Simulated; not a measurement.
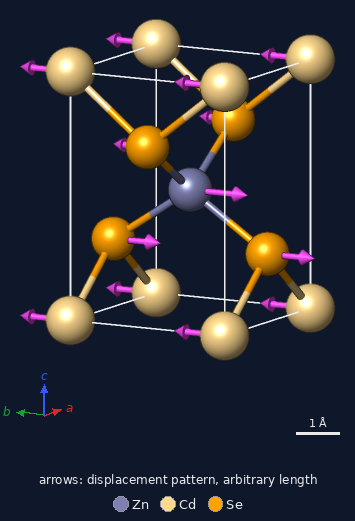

The lowest optical mode of crystalline ZnCdSe2, space group P-4m2 (No. 115), at the zone centre. Displacements are drawn as pink arrows; their common scale and sign are arbitrary. The picture is a ball-and-stick view of the cell of the calculation, seen from a free direction.

Method: DFT PBE, scalar-relativistic, plane waves, PAW.

Input
```yaml
crystal:
  lattice:
    - [4.196686156, 0.0, 0.0]
    - [0.0, 4.196686156, 0.0]
    - [0.0, 0.0, 6.0183597942]
  atoms:
    - { symbol: Zn, position: [0.5, 0.5, 0.5] }
    - { symbol: Cd, position: [0.0, 0.0, 0.0] }
    - { symbol: Se, position: [0.0, 0.5, 0.7270123262] }
    - { symbol: Se, position: [0.5, 0.0, 0.2729876738] }
basis:
  ecutwfc: 420
kpoints:
  mp_grid: { grid: [8, 8, 6] }
hamiltonian:
  xc: pbe
scf:
  occupations: { method: fixed }
output:
  eigenvalues: true
phonons:
  method: dfpt
  dielectric: true
  rigid_motions: translations
  eigenvectors: true
  qmesh: [2, 2, 1]
  temperatures: { t_max: 1000, t_step: 100 }
  qpath:
    path:
      - [[0.0, 0.0, 0.0], [0.0, 0.5, 0.0], [0.5, 0.5, 0.0], [0.0, 0.0, 0.0], [0.0, 0.0, 0.5], [0.0, 0.5, 0.5], [0.5, 0.5, 0.5], [0.0, 0.0, 0.5]]
      - [[0.0, 0.5, 0.0], [0.0, 0.5, 0.5]]
      - [[0.5, 0.5, 0.0], [0.5, 0.5, 0.5]]
    npoints: 8
```

Launched with:
```bash
dft run input.yaml --threads 1 --pin off --max-ram 2560MiB --backend cpu --events-out ev --progress --plain --runs-dir out
```

Frequencies are those without the non-analytic (LO–TO) term.

Is the structure stable against all modes at this point?

Answer. Yes: this softest mode has a real frequency, and so have all others here. That speaks for this wave vector alone: the rest of the zone isn't judged here. This is the E mode (doubly degenerate; one member of the set is drawn) at 53 cm⁻¹, the lowest optical level, infrared- and Raman-active by symmetry. All motion is along b; it mainly bends the Se–Zn, Cd–Se bonds; the kinetic energy is shared as Cd 36 %, Zn 33 %, Se 31 %. Its infrared intensity is 0.026 (D/Å)²/amu for the set.

Time and hardware: the PBE phonon run behind this took 32 min on one thread of Intel Xeon at 2.7 GHz, with a peak memory of 1.9 GiB. The host was shared with other jobs. The program was a development build.
